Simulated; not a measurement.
Al2O3

```cif
data_structure
_symmetry_space_group_name_H-M 'P 1'
_symmetry_Int_Tables_number 1
_cell_length_a 5.5110
_cell_length_b 9.6688
_cell_length_c 9.9207
_cell_angle_alpha 90.000
_cell_angle_beta 96.379
_cell_angle_gamma 90.000
_cell_volume 525.34
loop_
_atom_site_label
_atom_site_type_symbol
_atom_site_fract_x
_atom_site_fract_y
_atom_site_fract_z
_atom_site_occupancy
Al1 Al 0.27216 0.33191 0.66399 1
Al2 Al 0.77216 0.83191 0.66399 1
Al3 Al 0.17216 0.33191 0.16399 1
Al4 Al 0.67216 0.83191 0.16399 1
Al5 Al 0.27216 0.66809 0.66399 1
Al6 Al 0.77216 0.16809 0.66399 1
Al7 Al 0.17216 0.66809 0.16399 1
Al8 Al 0.67216 0.16809 0.16399 1
Al9 Al 0.14343 0.83191 0.91399 1
Al10 Al 0.64343 0.33191 0.91399 1
Al11 Al 0.04343 0.83191 0.41399 1
Al12 Al 0.54343 0.33191 0.41399 1
Al13 Al 0.14343 0.16809 0.91399 1
Al14 Al 0.64343 0.66809 0.91399 1
Al15 Al 0.04343 0.16809 0.41399 1
Al16 Al 0.54343 0.66809 0.41399 1
O1 O 0.19616 0.00000 0.88528 1
O2 O 0.69616 0.50000 0.88528 1
O3 O 0.09616 0.00000 0.38528 1
O4 O 0.59616 0.50000 0.38528 1
O5 O 0.34737 0.27890 0.83606 1
O6 O 0.84737 0.77890 0.83606 1
O7 O 0.24737 0.27890 0.33606 1
O8 O 0.74737 0.77890 0.33606 1
O9 O 0.34737 0.72110 0.83606 1
O10 O 0.84737 0.22110 0.83606 1
O11 O 0.24737 0.72110 0.33606 1
O12 O 0.74737 0.22110 0.33606 1
O13 O 0.43706 0.27890 0.08606 1
O14 O 0.93706 0.77890 0.08606 1
O15 O 0.03706 0.77890 0.58606 1
O16 O 0.53706 0.27890 0.58606 1
O17 O 0.43706 0.72110 0.08606 1
O18 O 0.93706 0.22110 0.08606 1
O19 O 0.03706 0.22110 0.58606 1
O20 O 0.53706 0.72110 0.58606 1
O21 O 0.20795 0.50000 0.63528 1
O22 O 0.70795 0.00000 0.63528 1
O23 O 0.10795 0.50000 0.13528 1
O24 O 0.60795 0.00000 0.13528 1
```

Space group Cm; a cell that goes back to a database of computed crystals (as listed there, or changed since), not necessarily the ambient phase; not relaxed (largest force 1.5 eV/Å).

Method: DFT r2SCAN, scalar-relativistic, plane waves, PAW.

Predict the valence pseudo-density and electron localisation function between the atoms.

Al–O (1.79 Å): the density is about 0.74 e/Å³ at the midpoint; the ELF peaks at about 0.85 in the valence shell of O, 0.7 Å from its nucleus, and is about 0.85 at the midpoint.

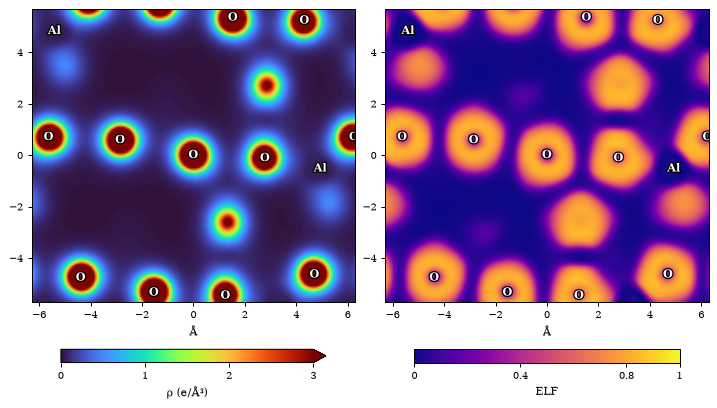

Computed valence pseudo-density and electron localisation function on the (111) plane of the conventional cell, in this order. Atoms just off the plane (Al, 0.6 Å away and O, 0.5 Å away) can leave unmarked features too.

Timing: the r2SCAN single point behind this (20 atoms in its input) took 61 s (wall time) on 2 threads of Arm Neoverse V1, with a peak memory of 1.2 GiB. The command was `dft run input.yaml --threads 2 --pin off --max-ram 5120MiB --backend cpu --events-out ev --progress --plain --runs-dir out`. The host was shared with other jobs. The program was a development build.
